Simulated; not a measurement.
**Run report: C16HSi16, single-point calculation (part 2 of 2)**

C16HSi16 (slab, 33 atoms in the cell); DFT PBE+D3(BJ), scalar-relativistic, plane waves, PAW, PAW set soft_1, spin-polarised; cutoff 420 eV, 5×3×1 k-mesh, Gaussian smearing of 0.05 eV, collinear spins. The structure derives from an entry of the Crystallography Open Database.

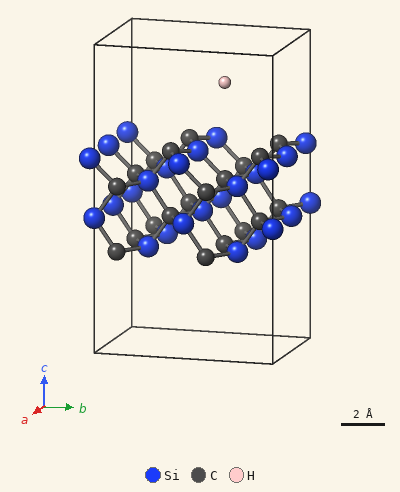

Figure 1. The input geometry (ball-and-stick view of the cell of the calculation, with the vacuum cut short, seen slightly off an axis). An atom can appear more than once, as a periodic image.

**Output, continued**
```
Per-site moments (μB) at R_I (Å): [(6.948388287948734e-6, 0.7767613175344256), (-1.2850828596466873e-5, 0.7767613175344256), (6.948388287960652e-6, 0.7767613175344256), (-1.2850828596475024e-5, 0.7767613175344256), (0.00011222408343452534, 0.7767613175344256), (0.0005955826264344308, 0.7767613175344256), (0.0005082184924899528, 0.7767613175344256), (0.0003768721591510112, 0.7767613175344256), (7.901825005307845e-6, 0.7767613175344256), (2.396965926915314e-5, 0.7767613175344256), (2.234249998735324e-5, 0.7767613175344256), (-4.19012066237297e-5, 0.7767613175344256), (0.00012058273739800041, 0.7767613175344256), (0.0001490947462223532, 0.7767613175344256), (0.00012058273739798843, 0.7767613175344256), (0.00014909474622233821, 0.7767613175344256), (0.00019448085030253666, 0.7646167520288787), (1.2482648139267957e-5, 0.764616752028879), (0.00019448085030252427, 0.7646167520288787), (1.2482648139269985e-5, 0.764616752028879), (0.00024774891661878863, 0.756689115815276), (0.00015774030746434382, 0.756689115815276), (0.00016863525913356466, 0.756689115815276), (0.00038344038723114545, 0.756689115815276), (5.617395733083898e-5, 0.7336783445209041), (-3.382926332273809e-5, 0.7336783445209043), (5.744398215282208e-5, 0.7336783445209043), (-0.0004517123130582373, 0.7336783445209044), (0.001713197269518655, 0.7336783445209044), (0.0014995814994459822, 0.7336783445209043), (0.0017131972695186425, 0.7336783445209043), (0.0014995814994459866, 0.7336783445209041), (0.925068844068899, 1.4836743238994219)]
Free energy (F): -14193.178954 eV
Harris-Foulkes:  -14193.178954 eV  (|F-HF|=5.42e-8)
Internal energy: -14193.178954 eV  (E = F + TS)
E sigma→0 (E₀):  -14193.178954 eV
Entropy (-TS):   -0.000000 eV (-0.000 meV/atom)
Fermi energy:    -0.687740 eV
Dipole field:    D = -0.003626 V/Å  (p = -0.023604 e·Å, saw-weighted, corrected)
Work function:   Φ+ = 5.0032 eV   Φ− = 4.9234 eV
Levels:          The Fermi level and band energies are counted from a zero that moves with the ramp; work functions are not
--- Per-component energies (eV) ---
  E_band       = -887.629272
  E_kinetic    = 2093.068252
  E_local      = -54986.200037  (includes V_loc(G=0)·N_el)
  E_nonlocal   = 728.329230
  E_hartree    = 26570.817816
  E_xc         = -1675.861586
  E_vxc        = -1717.834901  (∫ρ·V_xc dr)
  E_paw        = -9782.133111  (= ΣΔE_a)
  E_vpaw       = -145.911088  (= ΣTr[D̂ρ^β])
  E_aug_tail   = 0.000111  (compensation charges beyond the density's cutoff)
  E_efield     = 0.000043  (sawtooth field / dipole correction)
  E_vefield    = -0.715209  (∫n·V_field dr)
  E_ewald      = 22865.697356
  E_disp       = -6.897027  (pairwise vdW)
  E_smearing   = -0.000000  (= −TS)
  E_closure    = 0.000000  (closes the sum)
  Σ components = -14193.178954   (vs F -14193.178954, Δ=0.00e0)
--- Forces (eV/Å), atoms counted from 1 ---
  atom   1  Si     0.00026693    -2.71128936     1.88381769
  atom   2  Si    -0.00001815    -2.71211028     1.88413646
  atom   3  Si    -0.00026693    -2.71128936     1.88381769
  atom   4  Si     0.00001815    -2.71211028     1.88413646
  atom   5  C      0.00000000     1.76240880    -0.59263448
  atom   6  C      0.00000000     1.76328523    -0.59294212
  atom   7  C      0.00000000     1.76230084    -0.59231499
  atom   8  C      0.00000000     1.76332237    -0.59309407
  atom   9  Si     0.00000000     0.30890926    -1.11299924
  atom  10  Si     0.00000000     0.30926832    -1.11257005
  atom  11  Si     0.00000000     0.30881924    -1.11358093
  atom  12  Si     0.00000000     0.30975462    -1.11194054
  atom  13  C      0.00026641     0.63926897    -0.17379557
  atom  14  C     -0.00006356     0.63926823    -0.17249896
  atom  15  C     -0.00026641     0.63926897    -0.17379557
  atom  16  C      0.00006356     0.63926823    -0.17249896
  atom  17  Si    -0.00213087     0.00026089    -0.00502996
  atom  18  Si     0.00092974    -0.00391437    -0.00695926
  atom  19  Si     0.00213087     0.00026089    -0.00502996
  atom  20  Si    -0.00092974    -0.00391437    -0.00695926
  atom  21  C      0.00000000    -0.00481448    -0.00460246
  atom  22  C      0.00000000    -0.00043395    -0.00405354
  atom  23  C      0.00000000    -0.00330305    -0.00374912
  atom  24  C      0.00000000    -0.00241672    -0.00455132
  atom  25  Si     0.00000000    -0.00095310     0.00164558
  atom  26  Si     0.00000000    -0.00422981     0.00804447
  atom  27  Si     0.00000000    -0.00204046     0.00254318
  atom  28  Si     0.00000000     0.01598903     0.04786992
  atom  29  C     -0.00320794     0.00202510    -0.00164036
  atom  30  C      0.00056894     0.00588519     0.00867887
  atom  31  C      0.00320794     0.00202510    -0.00164036
  atom  32  C     -0.00056894     0.00588519     0.00867887
  atom  33  H      0.00000000    -0.00470025    -0.05439015
  max |Σ_I F_I| component: 9.80e-5 eV/Å
--- Band table (eV; the first three rows and the last of 12) ---
  k-point 0 ↑: bands = ["-16.4498", "-15.0167", "-14.7806", "-14.5740", "-13.6294", "-13.5491", "-13.3735", "-13.0602", "-12.9941", "-12.8874", "-12.3755", "-12.0410", "-11.7730", "-11.6296", "-11.5120", "-11.1070", "-9.9663", "-9.4606", "-8.9109", "-8.5971", "-8.5277", "-8.4434", "-8.2329", "-8.2315", "-8.1690", "-7.6018", "-7.5192", "-7.2917", "-6.1250", "-5.9047", "-5.7247", "-5.6934", "-5.4799", "-5.3705", "-5.3536", "-5.2879", "-5.1111", "-4.6533", "-4.6502", "-4.5816", "-4.4958", "-4.4861", "-3.8601", "-3.8004", "-3.7798", "-3.5503", "-3.3783", "-3.3098", "-3.2987", "-3.2772", "-3.2569", "-3.0768", "-2.9709", "-2.8224", "-2.2164", "-2.1869", "-2.0175", "-1.6776", "-1.6156", "-1.4907", "-1.3700", "-1.2987", "-1.1964", "-1.0828", "-1.0753", "-0.4825", "-0.3112", "-0.0654", "-0.0143", "0.3292", "0.7920", "0.9062", "1.3206", "1.9575", "2.0712", "2.2113", "3.1003", "3.1363", "3.6657", "3.7631", "3.9212", "3.9411", "4.0260", "4.2011", "4.5722", "4.6628", "4.6758", "4.7630", "4.7969", "4.8262", "4.8781", "5.1124", "5.1931", "5.2918", "5.3987", "5.4193", "5.5197", "5.5928"]
  k-point 1 ↑: bands = ["-16.2734", "-15.7523", "-14.4311", "-14.0445", "-13.7672", "-13.4363", "-13.2713", "-13.1654", "-13.0323", "-12.6815", "-12.6447", "-12.1513", "-11.9794", "-11.8459", "-11.4249", "-11.2252", "-9.5270", "-9.0596", "-8.6870", "-8.6584", "-8.4145", "-8.3845", "-8.3223", "-8.1308", "-8.1253", "-8.1139", "-7.8902", "-7.8609", "-6.3691", "-6.2518", "-5.4516", "-5.3762", "-5.3697", "-5.0078", "-4.9300", "-4.8515", "-4.8162", "-4.6905", "-4.6664", "-4.4854", "-4.4677", "-4.3564", "-3.9876", "-3.9006", "-3.8846", "-3.7978", "-3.7421", "-3.5831", "-3.4584", "-3.3923", "-3.3264", "-3.1881", "-3.0497", "-2.7024", "-2.3170", "-1.8585", "-1.7973", "-1.7439", "-1.5430", "-1.5029", "-1.4147", "-1.3902", "-1.1463", "-1.0704", "-0.9816", "-0.3736", "-0.1405", "-0.1160", "0.1612", "0.4360", "0.4499", "1.1244", "1.4180", "2.0730", "2.1961", "2.2738", "2.3832", "3.1534", "3.3161", "3.5431", "3.8412", "3.8641", "3.8762", "4.0223", "4.1183", "4.2609", "4.3677", "4.4309", "4.6362", "4.8200", "4.8675", "5.0213", "5.0945", "5.3173", "5.3497", "5.5008", "5.5773", "5.6470"]
  k-point 2 ↑: bands = ["-16.3199", "-14.8953", "-14.6635", "-14.4591", "-14.4488", "-13.5147", "-13.3439", "-13.2013", "-12.9424", "-12.7641", "-12.3916", "-12.2791", "-12.0826", "-11.5665", "-11.4456", "-11.1926", "-9.4106", "-8.9429", "-8.8225", "-8.7001", "-8.4953", "-8.1580", "-8.1274", "-8.1110", "-7.7870", "-7.5738", "-7.3598", "-6.4356", "-6.2731", "-6.0616", "-6.0230", "-5.8435", "-5.8324", "-5.5958", "-5.4773", "-5.1751", "-5.1132", "-4.7714", "-4.5967", "-4.4774", "-4.3947", "-4.2638", "-4.0696", "-4.0634", "-3.9516", "-3.8666", "-3.7553", "-3.5425", "-3.5079", "-3.4749", "-3.3743", "-3.2847", "-3.1311", "-2.9978", "-2.7083", "-2.3682", "-2.1888", "-1.9102", "-1.8413", "-1.4915", "-1.3487", "-1.2574", "-1.1639", "-1.0530", "-0.9481", "-0.5113", "-0.0585", "-0.0181", "0.3488", "0.3849", "0.8510", "1.3537", "1.4852", "1.8323", "2.2912", "2.6468", "3.4951", "3.6399", "3.7904", "3.9007", "4.0327", "4.1287", "4.3033", "4.3733", "4.4897", "4.7169", "4.8409", "4.8654", "4.9590", "5.0711", "5.1174", "5.1978", "5.2308", "5.3293", "5.3716", "5.4221", "5.4347", "5.4740"]
  k-point 5 ↓: bands = ["-15.7608", "-15.2532", "-15.1377", "-14.6543", "-13.9401", "-13.5769", "-13.3542", "-13.3498", "-13.0601", "-12.8904", "-12.3597", "-12.2144", "-12.1675", "-11.7749", "-11.7438", "-11.4090", "-8.7412", "-8.6584", "-8.3143", "-8.3106", "-8.0555", "-7.9838", "-7.9273", "-7.7553", "-7.2134", "-6.8607", "-6.7613", "-6.7564", "-6.4029", "-6.2002", "-6.0480", "-5.9322", "-5.7024", "-5.6081", "-5.5595", "-5.4572", "-5.4365", "-5.3005", "-4.9838", "-4.8270", "-4.6309", "-4.5987", "-4.3812", "-4.1029", "-4.0990", "-4.0242", "-3.8345", "-3.7567", "-3.7075", "-3.5732", "-3.5330", "-3.4444", "-3.3418", "-3.1243", "-3.0436", "-2.7840", "-1.8609", "-1.7486", "-1.5404", "-1.4793", "-1.2784", "-1.2268", "-1.0583", "-0.9813", "-0.0592", "-0.0039", "0.1084", "0.2334", "1.0066", "1.0822", "1.2975", "1.5540", "2.6263", "2.7973", "3.2184", "3.2637", "3.4299", "3.7580", "3.8467", "3.9169", "4.0329", "4.1551", "4.3032", "4.5912", "4.7335", "4.7805", "4.8225", "5.0547", "5.1517", "5.1961", "5.2586", "5.3202", "5.4252", "5.4451", "5.6165", "5.8256", "5.8607", "5.9688"]
--- Löwdin populations: 33 sites ---
  site symbol       q [e]    m [muB]
     0     Si      3.0398    -0.0001
     1     Si      3.0397    -0.0002
     2     Si      3.0398    -0.0001
     3     Si      3.0397    -0.0002
     4      C      4.8693     0.0003
     5      C      4.8693     0.0011
     6      C      4.8693     0.0009
     7      C      4.8693     0.0008
     8     Si      2.9917    -0.0000
     9     Si      2.9916    -0.0000
    10     Si      2.9917     0.0000
    11     Si      2.9915    -0.0002
    12      C      4.9126     0.0002
    13      C      4.9126     0.0002
    14      C      4.9126     0.0002
    15      C      4.9126     0.0002
    16     Si      2.9690     0.0006
    17     Si      2.9690    -0.0001
    18     Si      2.9690     0.0006
    19     Si      2.9690    -0.0001
    20      C      4.9456     0.0003
    21      C      4.9456     0.0003
    22      C      4.9453     0.0001
    23      C      4.9453     0.0006
    24     Si      2.9017     0.0001
    25     Si      2.9025    -0.0007
    26     Si      2.9024    -0.0002
    27     Si      2.9093    -0.0022
    28      C      4.9339     0.0025
    29      C      4.9346     0.0015
    30      C      4.9339     0.0025
    31      C      4.9346     0.0015
    32      H      0.9912     0.9868
  spilling = 0.013527 (of n_electrons = 129.000000)
```

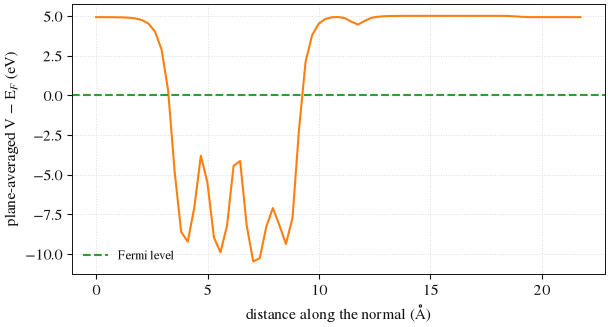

Figure 2. Plane average of the electrostatic potential energy of an electron across the cell, from the Fermi level. The vacuum level lies 5.00 eV above the Fermi level on the upper side and 4.92 eV on the lower.

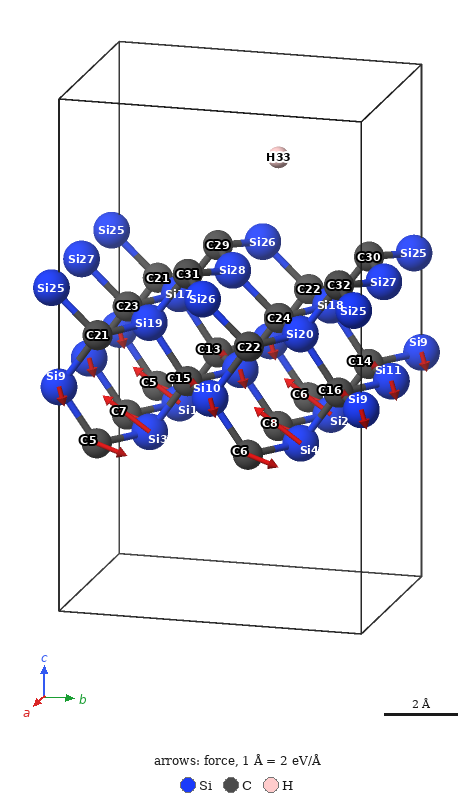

Figure 3. Forces on the atoms as red arrows (ball-and-stick view of the cell of the calculation, with the vacuum cut short, seen slightly off an axis; atoms are numbered from 1 in the order of the input); the smallest are left out. The largest act on Si1, Si2, Si3, Si4 (3.30 eV/Å); C5, C6, C7, C8 (1.86 eV/Å); Si9, Si10, Si11, Si12 (1.16 eV/Å). The geometry is not a stationary point of this energy.

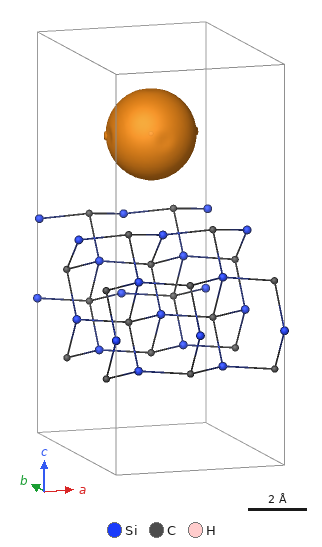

Figure 4. Isosurface of the magnetisation density (up minus down) at +0.006 e/Å³ (orange), seen slightly off an axis. Sticks mark near contacts. The largest spin moments sit on H: +0.9 μB in one cell of 33 atoms: a single local moment. The cell of the calculation (33 atoms) carries 1.0 μB net. The plotted fields are those of the smooth pseudo-waves, so they aren't physical inside the PAW spheres.

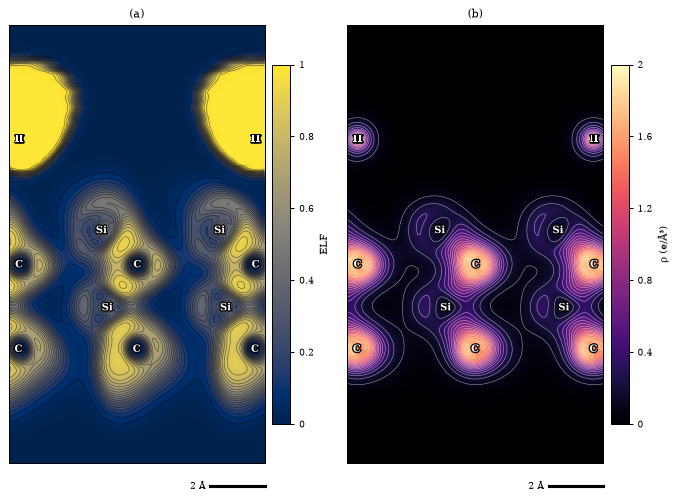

Figure 5. (a) ELF; (b) valence electron density on the (100) plane of the calculation cell, a cut from vacuum to vacuum. Si–C (1.83 Å): ρ at the midpoint is about 0.94 e/Å³; the ELF peaks at about 0.90 between the atoms (localised, shared-pair bonding). Si–C (1.93 Å): the density is about 0.81 e/Å³ at the midpoint; the ELF peaks at about 0.90 between the atoms (a covalent bond). The density dies away to nearly zero in the vacuum.

The PBE+D3(BJ) single point behind this (33 atoms in its input) took 89 s (wall time) on 4 threads of Arm Neoverse V1, with a peak memory of 2.9 GiB. The command was `dft run input.yaml --threads 4 --pin off --max-ram 12288MiB --backend cpu --events-out ev --progress --plain --runs-dir out`. The host was shared, and the program was a development build.
